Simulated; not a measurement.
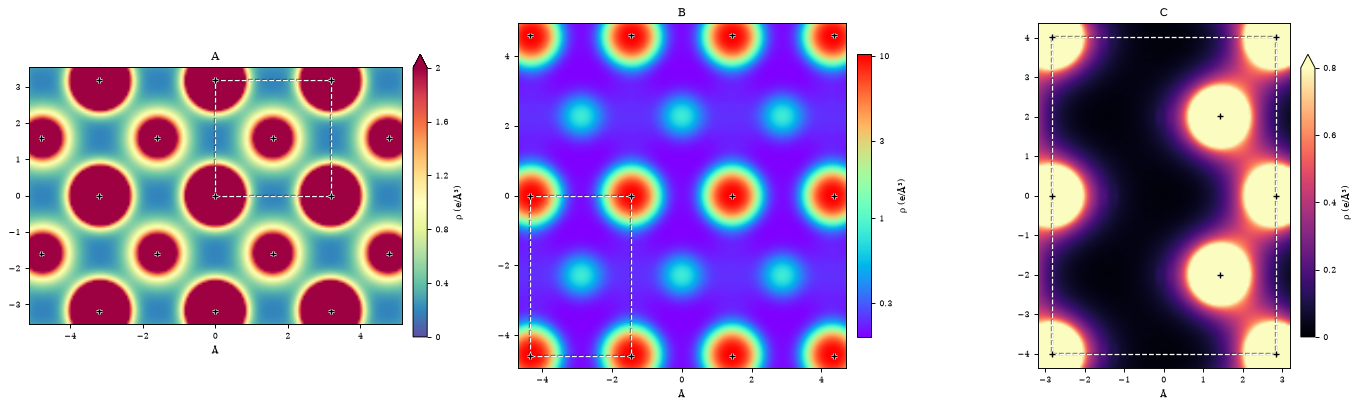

The valence charge density (pseudo) of 3 systems, each on a plane through atoms (crosses mark nuclei in the plane).

Computed with an electronic-structure code, DFT PBEsol, scalar-relativistic, plane waves, PAW.

System 1: Ti, the (100) plane of the conventional cell. Space group P6₃/mmc; a cell that goes back to a database of computed crystals (as listed there, or changed since), not necessarily the ambient phase; computed without spin polarisation.

```yaml
crystal:
  lattice:
    - [2.90046, 0.00000, 0.00000]
    - [-1.45023, 2.51187, 0.00000]
    - [0.00000, 0.00000, 4.59083]
  atoms:
    - { symbol: Ti, position: [0.33333, 0.66667, 0.25000] }
    - { symbol: Ti, position: [0.66667, 0.33333, 0.75000] }
```

System 2: HfN, the (001) plane of the conventional cell. Space group I4mm; changed on purpose from its base cell (atom 1 (Hf) moved by (+0.000, -0.100) A along [1 1 0] and z); not relaxed (largest force 1.2 eV/Å); computed without spin polarisation.

System 3: Ge, the (110) plane of the conventional cell. Space group Fd-3m; a cell that goes back to a database of computed crystals (as listed there, or changed since), not necessarily the ambient phase.

```
Ge
1.0
     5.67485    0.00000    0.00000
     0.00000    5.67485    0.00000
     0.00000    0.00000    5.67485
Ge
8
Direct
  0.50000 0.00000 0.00000
  0.00000 0.50000 0.00000
  0.00000 0.00000 0.50000
  0.50000 0.50000 0.50000
  0.75000 0.25000 0.25000
  0.25000 0.75000 0.25000
  0.25000 0.25000 0.75000
  0.75000 0.75000 0.75000
```

Match each panel to its system.

Panel A is system 2, HfN: the plane holds Hf and N. Hf–Hf (3.19 Å): the density is about 0.19 e/Å³ at the midpoint. Panel B is system 1, Ti: the plane holds Ti. Ti–Ti (2.90 Å): ρ at the midpoint is about 0.2 e/Å³. Panel C is system 3, Ge: the plane holds Ge. Ge–Ge (2.46 Å): ρ at the midpoint is about 0.5 e/Å³.

Wall times with 2 atoms in the input: PBEsol cell relaxation (2 runs), 2.7 to 10 s each on 4 threads of Arm Neoverse V1; PBEsol single point, 16 s on one thread of Intel Xeon 6975P-C (Granite Rapids). Launch command of the longest: `dft run input.yaml --threads 1 --pin off --max-ram 2560MiB --backend cpu --events-out ev --progress --plain --runs-dir out`. Each time covers all that its run computed. The hosts were shared, and the program was a development build.
